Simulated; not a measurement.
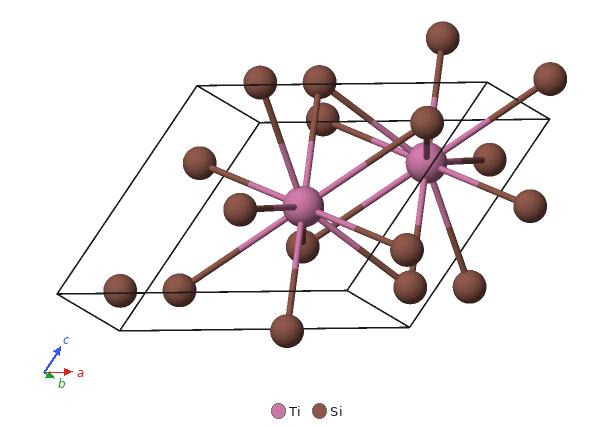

Crystal structure, ball-and-stick style, seen from a general direction. The wireframe shows the simulation cell. Some neighbours outside the box are added.

Input
```yaml
crystal:
  lattice:
    - [0.0, 4.4659956164, 4.6219654156]
    - [2.5961784222, 0.0, 4.6219654156]
    - [2.5961784222, 4.4659956164, 0.0]
  atoms:
    - { symbol: Ti, position: [0.75, 0.75, 0.75] }
    - { symbol: Ti, position: [0.5, 0.5, 0.5] }
    - { symbol: Si, position: [0.0868244591, 0.4131755409, 0.0868244591] }
    - { symbol: Si, position: [0.4131755409, 0.0868244591, 0.4131755409] }
    - { symbol: Si, position: [0.1631755409, 0.8368244591, 0.1631755409] }
    - { symbol: Si, position: [0.8368244591, 0.1631755409, 0.8368244591] }
basis:
  ecutwfc: 420
kpoints:
  mp_grid: { grid: [14, 14, 14] }
hamiltonian:
  xc: pbe
scf:
  occupations: { method: gaussian, width: 0.15 }
output:
  forces: true
  stress: true
  eigenvalues: true
```
Run as:
```sh
dft run input.yaml --threads 2 --pin off --max-ram 5120MiB --backend cpu --events-out ev --progress --plain --runs-dir out
```

The numbers come from an electronic-structure code, DFT PBE, scalar-relativistic, plane waves, PAW, using 420 eV cutoff, a 14×14×14 grid in reciprocal space, Gaussian smearing of 0.15 eV, no spin polarisation.

Predict the gap.

No gap: in this calculation bands cross the Fermi level.

What pressure does the calculation give for this cell?

The computed pressure is -19.9 GPa (stretched: it would shrink). The stress isn't hydrostatic: its largest component is 23.6 GPa in size.

Origin of the cell: a structure as deposited in the Crystallography Open Database. The cell was then strained or its atoms displaced on purpose. It was run through an electronic-structure code as a DFT input.

At this level of theory the cell isn't at rest (stretched, at -20 GPa), so its distances can differ from those at equilibrium, the more so the softer the solid.

Time and hardware: the PBE single point behind this (6 atoms in its input) needed 38 s (wall time) on 2 threads of Intel Xeon at 2.7 GHz, with a peak memory of 1.1 GiB. The host was shared, so the time is rough. The program was a development build.
